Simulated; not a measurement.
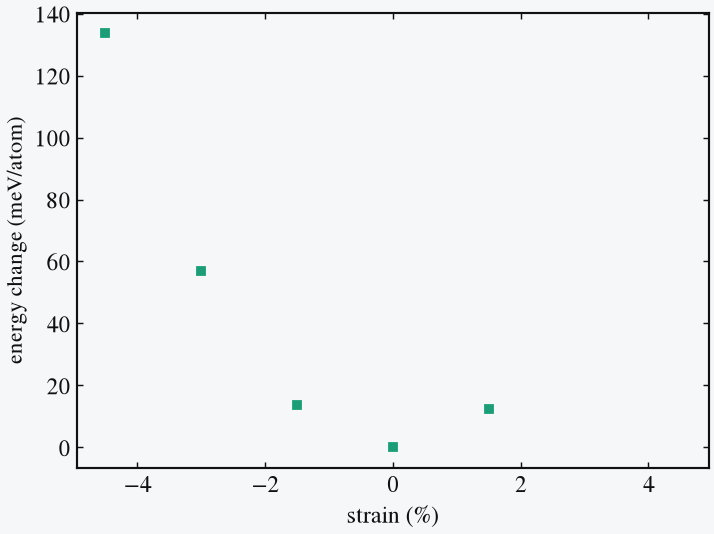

The plot gives the computed energy change against strain for AlN, space group F-43m (No. 216).

Cell as given: a = 3.114 Å, b = 3.114 Å, c = 4.403 Å, α = 90.00°, β = 90.00°, γ = 90.00°; 4 atoms.

Computed with an electronic-structure code: energy, stress and cell of a relaxed crystal along a series of strains, atoms and what the cell freedom names relaxed within the symmetry; plane waves with PAW datasets, Γ-centred k mesh; energies extrapolated to zero smearing. Level: PBE, no spin polarisation.

- wave cutoff: 420 eV
- k mesh: 8×8×6
- occupations: Gaussian
- smearing width: 0.02 eV
- strain kind: isotropic
- cell freedom: cell held, all vectors scaled

The points at strain 3.0 % and 4.5 % are left out of the plot. What values does the calculation give there?

```
strain (%)  energy change (meV/atom)
       3.0                        48
       4.5                       103
```

Cost: 7 timed runs behind this (PBE single point; inputs of 4 atoms) took 1.8 to 2.9 s of wall time each (median 2.1 s), on one thread of Intel Xeon Platinum 8375C (Ice Lake) or Intel Xeon Platinum 8488C (Sapphire Rapids). The hosts were shared with other jobs. The program was a development build.
